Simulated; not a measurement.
# Cd (Im-3m): further runs, part 2 of 2

The steps go on from the part before.

## Step 4: Electric field gradients, PBEsol

File input.yaml:

```yaml
crystal:
  lattice: { a: 3.568644, b: 3.568644, c: 3.568644, alpha: 90.0, beta: 90.0, gamma: 90.0 }
  space_group: 229
  reduce_to_primitive: true
  atoms:
    - { symbol: Cd, wyckoff: "2a", position: [0.0, 0.0, 0.0] }
hamiltonian:
  xc: pbesol
  pseudopotentials: { kind: paw, accuracy: standard, xc_functional: pbe }
kpoints:
  mp_grid: { grid: [10, 10, 10] }
scf:
  occupations: { method: methfessel_paxton, width: 0.15 }
output:
  forces: true
  stress: true
  eigenvalues: true
  efg: {}
  write_density: true
  write_potential: true
  elf: true
  volumetric_format: npy
```

Potentials or basis: SSSP efficiency PAW.

Launch:

```bash
dft run input.yaml --threads 1 --pin off --max-ram 2560MiB --backend cpu --events-out ev --progress --plain --runs-dir out
```

Standard output:

```text
Warning: RAYON_NUM_THREADS=1 ignored (pool sized by the plan → 1); use --threads N
crystal.space_group: 229 is read as Im-3m: the typed cell holds Cd2 (Cd 2a). Least distances (Å): Cd–Cd 3.091
Cd: output.efg is read without spin–orbit coupling, which moves field gradients at and beside such atoms by some per cent and up to a factor of two; PAW files take it under magnetization.noncollinear and magnetization.spin_orbit
Engine: dft, x86_64-unknown-linux-gnu
Pseudopotentials: kind: paw
Pseudopotential: Cd, paw, valence charge 20, recommended cutoff 1360.569312 eV (normal), Cd.paw
Functional definition: PBEsol
  exchange = pbesol_x
  correlation = pbesol_c
Crystal: 1 atoms, lattice volume = 22.724 Å³
Basis set: ecut = 1360.569312 eV, 2587 PW (Γ), exchange–correlation on 120×120×120 points (8 copies of the dense FFT grid, shifted against one another)
Bands: 14, of which v1, the nominal top of the filled ones, is band 10 counted from 1 (9 counted from 0)
Symmetry: 48 space group operations
[... 37 lines left out ...]
  E_aug_tail   = 0.000065  (compensation charges beyond the density's cutoff)
  E_ewald      = -2936.895442
  E_core_change = 0.340901  (= ΣΔE_core)
  E_smearing   = -0.002513  (= −TS)
  E_closure    = -0.000000  (closes the sum)
  Σ components = -8176.941011   (vs F -8176.941011, Δ=0.00e0)
--- Forces (eV/Å), atoms counted from 1 ---
  atom   1  Cd    -0.00000000     0.00000000     0.00000000
  max |Σ_I F_I| component: 4.47e-30 eV/Å
--- Stress (GPa, compression-positive) ---
       -2.835665       0.000000       0.000000
       -0.000000      -2.835665       0.000000
        0.000000      -0.000000      -2.835665
  P = ⅓ Tr σ = -2.8357 GPa (-28.357 kbar)
--- PAW observables at the nuclei: V_zz in 10²¹ V/m², potentials from the cell's mean, atoms counted from 1 ---
  atom   1  Cd V_zz =    -0.000000   η = 0.0000   by run symmetry: forbidden
            electrostatic potential = -7686.341529 V   contact ρ = none
--- Band table (eV; the first three rows and the last of 47) ---
  k-point 0: bands = ["-89.0990", "-50.1536", "-50.1536", "-50.1536", "4.6508", "4.6508", "4.6508", "5.1691", "5.2578", "5.2578", "28.5296", "28.5296", "28.5296", "29.4943"]
  k-point 1: bands = ["-89.0987", "-50.1565", "-50.1546", "-50.1535", "4.6209", "4.6535", "4.7386", "5.2208", "5.2590", "5.4487", "26.2519", "27.7481", "28.1602", "28.2869"]
  k-point 2: bands = ["-89.0981", "-50.1642", "-50.1577", "-50.1533", "4.5435", "4.5962", "4.9767", "5.1717", "5.2633", "6.3071", "22.3687", "26.0193", "26.1196", "27.8306"]
  k-point 46: bands = ["-89.0945", "-50.1785", "-50.1785", "-50.1785", "4.1941", "4.1941", "5.5668", "5.5668", "5.5668", "17.0792", "17.0792", "17.0792", "19.1904", "21.6487"]
```

rho_z.tsv:

```text
# z_ang	rho[e/angstrom^3]
# format = dft-planar-average/11
# lattice	-1.784322000	1.784322000	1.784322000
# lattice	1.784322000	-1.784322000	1.784322000
# lattice	1.784322000	1.784322000	-1.784322000
# sites	1
# site	48	0.000000000	0.000000000	0.000000000
0.000000	2.056050e0
0.051509	2.051232e0
0.103018	2.039251e0
0.154527	2.024508e0
0.206036	2.006908e0
0.257545	1.977392e0
0.309054	1.919807e0
0.360563	1.819149e0
0.412072	1.670964e0
0.463580	1.485729e0
0.515089	1.284619e0
0.566598	1.088773e0
0.618107	9.113668e-1
0.669616	7.579341e-1
0.721125	6.296476e-1
0.772634	5.249287e-1
0.824143	4.406270e-1
0.875652	3.732571e-1
0.927161	3.196005e-1
0.978670	2.769350e-1
1.030179	2.430456e-1
1.081688	2.161401e-1
1.133197	1.948004e-1
1.184706	1.778927e-1
1.236215	1.645380e-1
1.287723	1.541023e-1
1.339232	1.461147e-1
1.390741	1.402289e-1
1.442250	1.362014e-1
1.493759	1.338539e-1
1.545268	1.330815e-1
1.596777	1.338539e-1
1.648286	1.362014e-1
1.699795	1.402289e-1
1.751304	1.461147e-1
1.802813	1.541023e-1
1.854322	1.645380e-1
1.905831	1.778927e-1
1.957340	1.948004e-1
2.008849	2.161401e-1
2.060358	2.430456e-1
2.111867	2.769350e-1
2.163375	3.196005e-1
2.214884	3.732571e-1
2.266393	4.406270e-1
2.317902	5.249287e-1
2.369411	6.296476e-1
2.420920	7.579341e-1
2.472429	9.113668e-1
2.523938	1.088773e0
2.575447	1.284619e0
2.626956	1.485729e0
2.678465	1.670964e0
2.729974	1.819149e0
2.781483	1.919807e0
2.832992	1.977392e0
2.884501	2.006908e0
2.936010	2.024508e0
2.987518	2.039251e0
3.039027	2.051232e0
```

v_z.tsv:

```text
# z_ang	v_es[eV]	v_tot[eV]
# format = dft-planar-average/11
# xc	pbesol
# density_cutoff_ev	13605.69312
# datasets	Cd=:simpson_from_first_knot:compensated:shift=-209685
# lattice	-1.784322000	1.784322000	1.784322000
# lattice	1.784322000	-1.784322000	1.784322000
# lattice	1.784322000	1.784322000	-1.784322000
# sites	1
# site	48	0.000000000	0.000000000	0.000000000
0.000000	-1.653459e1	-3.130510e1
0.051509	-1.628084e1	-3.102963e1
0.103018	-1.553260e1	-3.021753e1
0.154527	-1.431962e1	-2.890496e1
0.206036	-1.269465e1	-2.714868e1
0.257545	-1.074485e1	-2.503195e1
[... 52 lines left out ...]
2.987518	-1.553260e1	-3.021753e1
3.039027	-1.628084e1	-3.102963e1
```

Wall time 4.8 s (1 thread of AMD EPYC 7B13 (Zen 3), shared host); peak memory 0.59 GiB.

Results:

```yaml
Free_energy: -8176.9410 eV
Pressure: -2.8 GPa
Band_gap_on_the_k_mesh: none (metal or under the smearing width)
```

The maps below are laid out on the conventional cell.

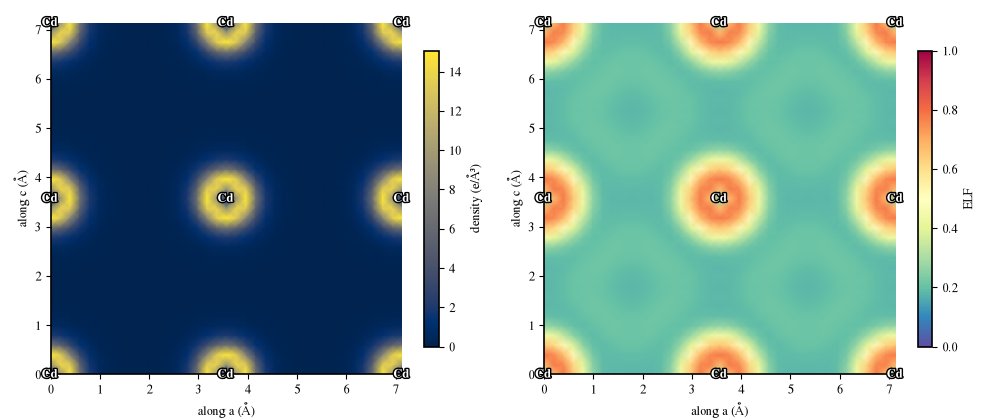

Density (left) and ELF (right) in the ac plane at y = 0.000 (fractional), which holds Cd. Only atoms in the plane are labelled. Both are smooth pseudo-fields of the valence electrons: close to the nuclei they are not physical.

Caveat: the pressure holds a Pulay correction of +0.5 GPa for the finite cutoff.
